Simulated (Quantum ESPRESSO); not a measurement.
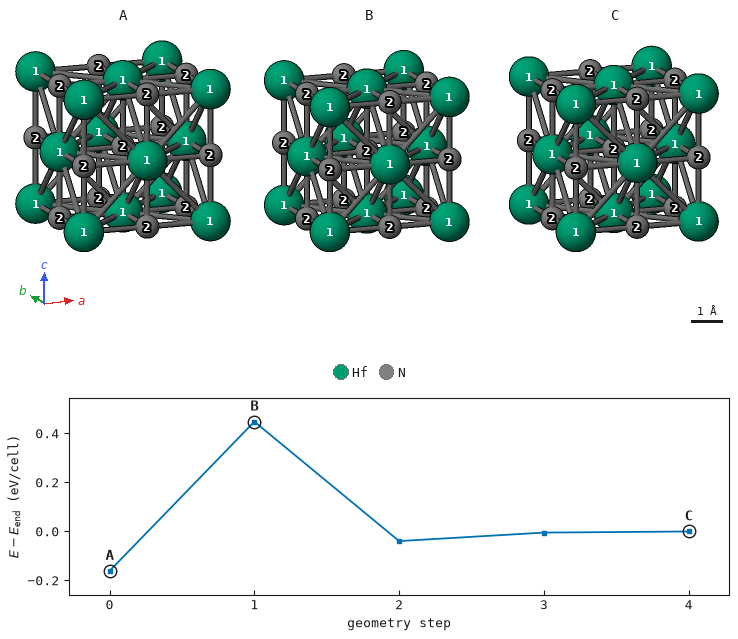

Frames of a relaxation of a crystal of HfN (set up in Fm-3m), marked on the history of the run. Style: ball-and-stick. Shown: the conventional cell (4 times the calculation's cell), slightly off an axis. Lengths and directions refer to the drawn axes.

The run lets cell and atoms move.

The calculation used Quantum ESPRESSO 7.5, Kohn-Sham DFT of a periodic cell, PBEsol, GBRV 1.5 PBEsol.

Input
```
&CONTROL
  calculation = 'vc-relax'
  prefix = 'pwscf'
  outdir = './tmp'
  pseudo_dir = './pseudo'
  tprnfor = .true.
  tstress = .true.
  disk_io = 'low'
  nstep = 40
  forc_conv_thr = 0.0004
  etot_conv_thr = 1d-05
/
&SYSTEM
  ibrav = 0
  nat = 2
  ntyp = 2
  ecutwfc = 52
  ecutrho = 414
  nbnd = 15
  occupations = 'smearing'
  smearing = 'fd'
  degauss = 0.00367493
/
&ELECTRONS
  conv_thr = 4d-10
  electron_maxstep = 120
  mixing_beta = 0.5
/
&IONS
  ion_dynamics = 'bfgs'
/
&CELL
  cell_dynamics = 'bfgs'
  press = 300
  press_conv_thr = 0.3
/
ATOMIC_SPECIES
Hf   178.4900 hf_pbesol_v1.uspp.F.UPF
N     14.0070 n_pbesol_v1.2.uspp.F.UPF
CELL_PARAMETERS angstrom
   0.0000000000    2.2560000000    2.2560000000
   2.2560000000    0.0000000000    2.2560000000
   2.2560000000    2.2560000000    0.0000000000
ATOMIC_POSITIONS angstrom
Hf     0.0000000000    0.0000000000    0.0000000000
N      2.2560000000    2.2560000000    2.2560000000
K_POINTS automatic
10 10 10 0 0 0
```

Run as
```bash
OMP_NUM_THREADS=1 mpirun -n 2 pw.x -nk 2 -in pw.in > pw.out
```

Q: Describe the path.

A: The energy rises by 0.161 eV per cell of the calculation in 4 geometry steps. With the target pressure of 30 GPa, the enthalpy E + pV changes by −0.231 eV per cell of the calculation. All forces vanish by symmetry, so only the cell relaxes. The pressure goes from −2.68 to 30.01 GPa. The atoms keep their places relative to the cell (all moves are under 0.005 Å). The volume changes by −9.1 %, with a = b = c 4.512 → 4.371 Å (−3.1 %). Among the contacts that change: Hf1–Hf1 3.190 → 3.090 Å, Hf1–N2 2.256 → 2.185 Å. The space group stays Fm-3m (No. 225). From step 0 to 1: volume −15.8 %, energy +0.609 eV per cell of the calculation. From step 1 to 4: volume +7.9 %, energy −0.448 eV per cell of the calculation.

```csv
step,"E − E(0), meV/atom","pressure, GPa","volume, Å³/atom"
0,0.00,-2.68,11.482
1,304.70,66.39,9.673
2,60.93,25.66,10.549
3,78.27,29.53,10.448
4,80.52,30.01,10.436
```

Run time: the PBEsol cell relaxation behind this (2 atoms in its input) needed 40 s of wall time on 2 MPI ranks of Arm Neoverse V2. The host was shared with other jobs.
